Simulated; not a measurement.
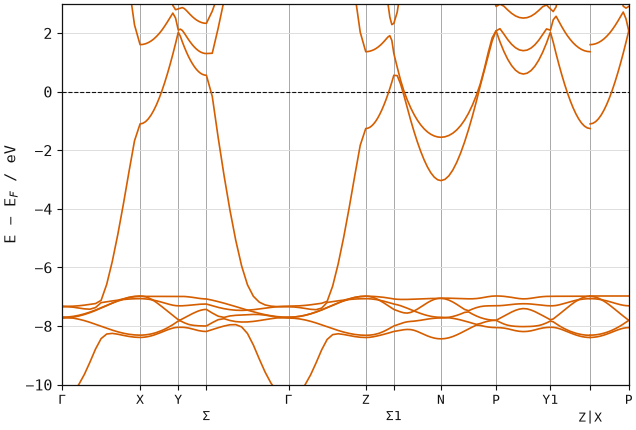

Band structure. Energies are counted from the Fermi level.

System: Zn, space group I4/mmm (No. 139), 1 atom in the primitive cell.

```xyz
1
Lattice="0.0000 1.9648 1.9844 1.9648 0.0000 1.9844 1.9648 1.9648 0.0000" Properties=species:S:1:pos:R:3 pbc="T T T"
Zn    0.0000    0.0000    0.0000
```

Computed with an electronic-structure code: PBEsol, built-in PAW, no spin polarisation, no spin-orbit coupling, 10×10×10 k mesh, 420 eV cutoff, Fermi-Dirac smearing of 0.05 eV.

**Is there a gap at the Fermi level?**

A metal: 2 bands cross the Fermi level along this path.

**On which lines of the path do bands cross the Fermi level?**

Bands cross the Fermi level on X–Y, Σ–Γ, Z–Σ1, Σ1–N, N–P, Y1–Z and X–P, and not on Γ–X, Y–Σ, Γ–Z and P–Y1.

The PAW data sets were made with another functional. The k mesh is thin for a metal, so its Fermi level is uncertain. The cell is under a strain of +1 % (uniaxial). The cell is at −6 GPa in this functional. In reduced coordinates of the cell that was run, X is (0, 0.5, 0.5), Y is (−0.245, 0.5, 0.255), Σ is (−0.373, 0.373, 0), Z is (0.5, 0.5, 0), Σ1 is (0.373, 0.627, 0), N is (0, 0.5, 0), P is (0.25, 0.75, 0.5) and Y1 is (0.5, 0.755, 0.255).

Timing: a run of the PBEsol band structure behind this took 1.3 s of wall time on 2 threads of Intel Xeon 6975P-C (Granite Rapids), with a peak memory of 0.31 GiB. Launch command: `dft run input.yaml --threads 2 --pin off --max-ram 5632MiB --backend cpu --events-out ev --progress --plain --runs-dir out`. The host was shared with other jobs. The program was a development build.
